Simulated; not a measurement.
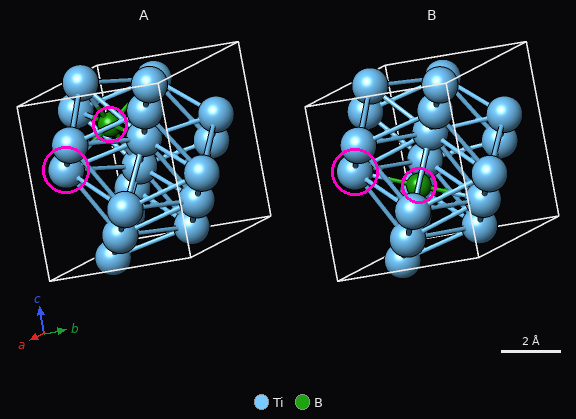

The two relaxed end points of a path for a defect cell of composition Ti18B (19 atoms in the cell). The picture is a ball-and-stick view of the simulation cell (origin moved), seen slightly off an axis. The atoms that move most are ringed. Bonds to atoms that aren't drawn are left out.

Theory: DFT PBE, scalar-relativistic, plane waves, PAW.

The input:
```yaml
crystal:
  lattice:
    - [2.2897681504, -3.9659947741, 5.6643452958]
    - [2.2897681504, 3.9659947741, 5.6643452958]
    - [-4.5795363009, 0.0, 5.6643452958]
  atoms:
    - { symbol: Ti, position: [0.340776197, 0.3286035509, 0.3286142693] }
    - { symbol: Ti, position: [0.5021282422, 0.4978299497, 0.4978322334] }
    - { symbol: Ti, position: [0.6666772278, 0.6666577059, 0.6666638699] }
    - { symbol: Ti, position: [0.8312007402, 0.8354881655, 0.8354899163] }
    - { symbol: Ti, position: [0.9925591538, 0.0047173616, 0.0047620406] }
    - { symbol: Ti, position: [0.1666561055, 0.1666756275, 0.1666694635] }
    - { symbol: Ti, position: [0.7562337307, 0.4387092519, 0.0717334145] }
    - { symbol: Ti, position: [0.9254772088, 0.5809064368, 0.2502837276] }
    - { symbol: Ti, position: [0.0910531726, 0.7453910581, 0.4171468725] }
    - { symbol: Ti, position: [0.2422692775, 0.916209105, 0.5879619231] }
    - { symbol: Ti, position: [0.4078566995, 0.0830496298, 0.7524496682] }
    - { symbol: Ti, position: [0.5770586286, 0.2616216409, 0.8946484155] }
    - { symbol: Ti, position: [0.0910678734, 0.4170939638, 0.7454371286] }
    - { symbol: Ti, position: [0.2422676178, 0.587925437, 0.9162565088] }
    - { symbol: Ti, position: [0.4078252431, 0.752444033, 0.0830841621] }
    - { symbol: Ti, position: [0.5770656197, 0.8946339228, 0.2616286767] }
    - { symbol: Ti, position: [0.7562522939, 0.0717349654, 0.4387067924] }
    - { symbol: Ti, position: [0.9254820559, 0.250265003, 0.5809348455] }
    - { symbol: B, position: [0.666657602, 0.1666684858, 0.1666760871] }
basis:
  ecutwfc: 420
  xc_grid: 2
kpoints:
  mp_grid: { grid: [4, 4, 4], shift: [0.5, 0.5, 0.5] }
hamiltonian:
  xc: pbe
scf:
  occupations: { method: gaussian, width: 0.1 }
output:
  forces: true
neb:
  images: 5
  f_tol: 0.05
  max_iterations: 70
  order_check: false
  final_atoms:
    - { symbol: Ti, position: [0.3333361301, 0.3333227722, 0.3333422941] }
    - { symbol: Ti, position: [0.5021677666, 0.4978717578, 0.5021700503] }
    - { symbol: Ti, position: [0.6713857307, 0.659223803, 0.6713964491] }
    - { symbol: Ti, position: [0.8333305365, 0.8333438945, 0.8333243725] }
    - { symbol: Ti, position: [0.9952379594, 0.0074408462, -0.0047173616] }
    - { symbol: Ti, position: [0.1645100837, 0.1687992598, 0.1645118345] }
    - { symbol: Ti, position: [0.7383713233, 0.4229343803, 0.1053660772] }
    - { symbol: Ti, position: [0.9169158379, 0.5921747569, 0.247555967] }
    - { symbol: Ti, position: [0.0837434912, 0.7577323822, 0.412074563] }
    - { symbol: Ti, position: [0.2545628714, 0.9089321266, 0.5829060362] }
    - { symbol: Ti, position: [0.4190651545, 0.0745179441, 0.749734997] }
    - { symbol: Ti, position: [0.5612932076, 0.2437477061, 0.9282650346] }
    - { symbol: Ti, position: [0.1053515845, 0.4229413714, 0.7383783591] }
    - { symbol: Ti, position: [0.2475503318, 0.5921433005, 0.9169503702] }
    - { symbol: Ti, position: [0.4120380769, 0.7577307225, 0.083790895] }
    - { symbol: Ti, position: [0.5828531275, 0.9089468274, 0.2546089419] }
    - { symbol: Ti, position: [0.7497162724, 0.0745227912, 0.4190935632] }
    - { symbol: Ti, position: [0.9282665855, 0.2437662693, 0.5612907481] }
    - { symbol: B, position: [0.8333239129, 0.333342398, -0.1666684858] }
```

Command:
```bash
dft run input.yaml --threads 4 --pin off --max-ram 10240MiB --backend cpu --events-out ev --progress --plain --runs-dir out
```

### Predict the minimum-energy path and its barrier.

The two ends have the same energy, and the highest point, image 3, lies 1.14 eV above the start. The B atom travels furthest, 2.29 Å from end to end, along [1 1 −2], on a path that bends up to 0.52 Å away from the straight line. At the highest image its nearest neighbour (Ti) is 2.03 Å away, against 2.10 Å at the start, and the surrounding atoms stand up to 0.61 Å off the mean of their end positions. The band converged in 11 iterations. The largest component of the band force went from 8 to 0.026 eV/Å. The climbing image converged on the top of the path. Its curvatures weren't checked.

Energies of the converged images:

```
image  path (Å)  E (eV)
    0      0.00   0.000
    1      0.56   0.349
    2      1.12   0.973
    3      1.68   1.141
    4      2.24   0.973
    5      2.80   0.349
    6      3.36   0.000
```

The geometry at the top of the path:

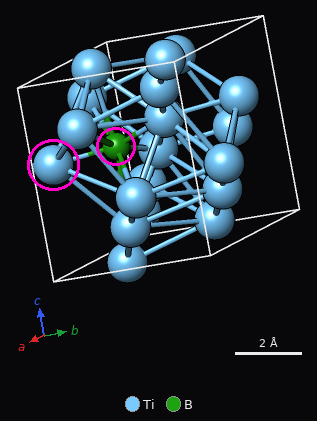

Limits of the set-up: the periodic images lie only 7.3 Å apart, so the values are limited by the cell's size.

Cost: 22 min on 4 threads of Intel(R) Xeon(R) 6975P-C (Granite Rapids) (shared host), peak memory 5.3 GiB.
